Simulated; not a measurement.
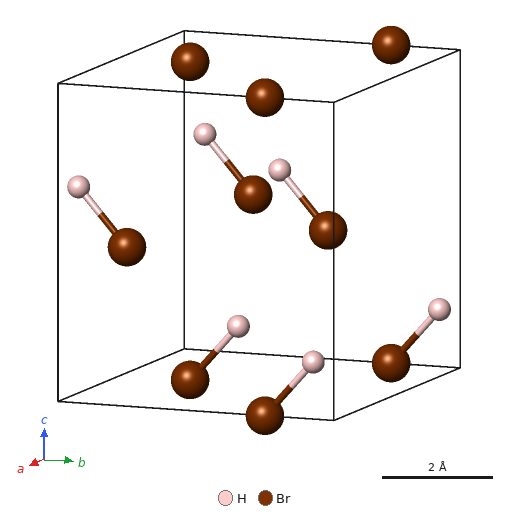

A ball-and-stick picture of a crystal structure, seen slightly off an axis. The parallelepiped is the conventional unit cell. Cell: a = 6.120 Å, b = 5.440 Å, c = 5.895 Å, α = 90.00°, β = 90.00°, γ = 90.00°.

Describe the crystal.

The solid is HBr. Space group: Cmc2_1 (No. 36). Lattice: base-centred orthorhombic. In the cell are 4 H, 4 Br, which makes 4 formula units. The neighbours of H is one Br at about 1.4 Å. Br is coordinated by one H at about 1.4 Å. The bonds build separate HBr groups.

The initial geometry was a structure as deposited in the Crystallography Open Database. The cell was then strained or its atoms displaced on purpose. It was run through an electronic-structure code as a DFT input.

Timing: the PBEsol single point behind this (4 atoms in its input) needed 5.6 s of wall time on one thread (processor not recorded). The program was a development build.
